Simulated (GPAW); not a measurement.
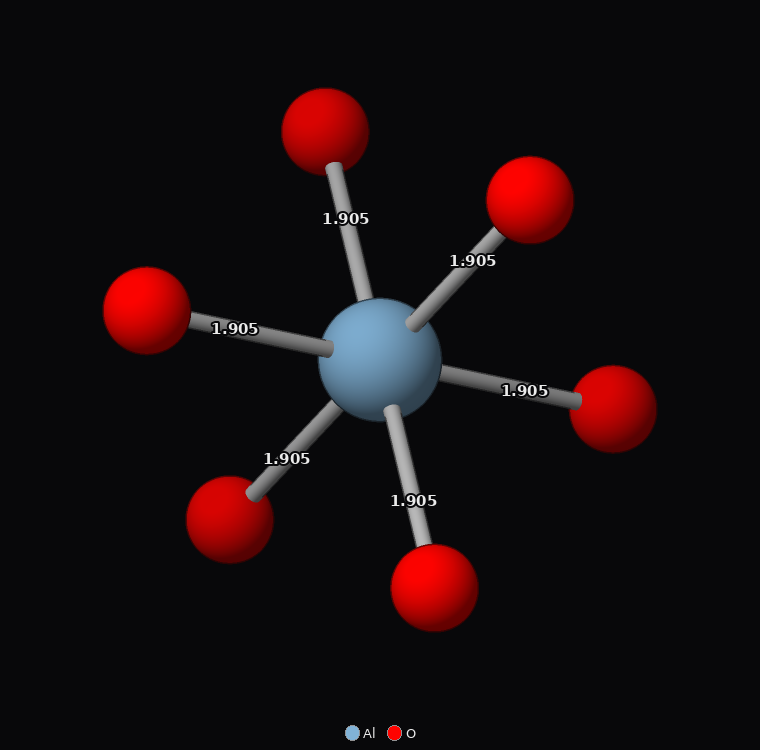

The surroundings of site Al1 (at 0.333, 0.667, 0.167) in LaAlO3 in space group R-3c, with bond lengths in Å.

Origin of the cell: an entry of the Crystallography Open Database, as set up for an electronic-structure calculation.

```
CELL_PARAMETERS angstrom
5.38641 0.00000 0.00000
-2.69321 4.66477 0.00000
0.00000 0.00000 13.19070
ATOMIC_POSITIONS crystal
La 0.33333 0.66667 0.41667
La 0.33333 0.66667 0.91667
Al 0.33333 0.66667 0.16667
Al 0.00000 0.00000 0.00000
O 0.17827 0.84493 0.08333
O 0.66667 0.82173 0.08333
O 0.15507 0.33333 0.08333
O 0.48840 0.48840 0.25000
O 0.00000 0.51160 0.25000
O 0.51160 0.00000 0.25000
La 0.00000 0.00000 0.75000
La 0.00000 0.00000 0.25000
Al 0.00000 0.00000 0.50000
Al 0.66667 0.33333 0.33333
O 0.84493 0.17827 0.41667
O 0.33333 0.15507 0.41667
O 0.82173 0.66667 0.41667
O 0.15507 0.82173 0.58333
O 0.66667 0.84493 0.58333
O 0.17827 0.33333 0.58333
La 0.66667 0.33333 0.08333
La 0.66667 0.33333 0.58333
Al 0.66667 0.33333 0.83333
Al 0.33333 0.66667 0.66667
O 0.51160 0.51160 0.75000
O 0.00000 0.48840 0.75000
O 0.48840 0.00000 0.75000
O 0.82173 0.15507 0.91667
O 0.33333 0.17827 0.91667
O 0.84493 0.66667 0.91667
```

Bond valence s = exp((R0 − d)/b), R0 fitted to published crystal structures with b = 0.37 Å; R0 in Å: Al3+–O 1.637.

**Calculate the bond-valence sum of Al1 from the bonds drawn.**

6 × 0.485 = 2.91 v.u., against a formal valence of 3: a close match.

Further R0 (Å): La3+–O 2.164.

**And over the whole structure?**

| site | x, y, z | formal valence | bond-valence sum | difference |
| --- | --- | --- | --- | --- |
| La1 | 0.333, 0.667, 0.417 | +3 | 2.92 | -0.08 |
| Al1 | 0.333, 0.667, 0.167 | +3 | 2.93 | -0.07 |
| O1 | 0.178, 0.845, 0.083 | −2 | 1.95 | -0.05 |

These sums include all anions within 5 Å. The global instability index (root mean square of the differences over all atoms) is 0.06 v.u.: little strain. The cell was not relaxed for this table, and a volume that is off by a few per cent shifts all sums together.

Timing: the PBE single point behind this (10 atoms in its input) needed 6.4 min of wall time on one thread of Arm Neoverse V1. The host was shared, so the time is rough.
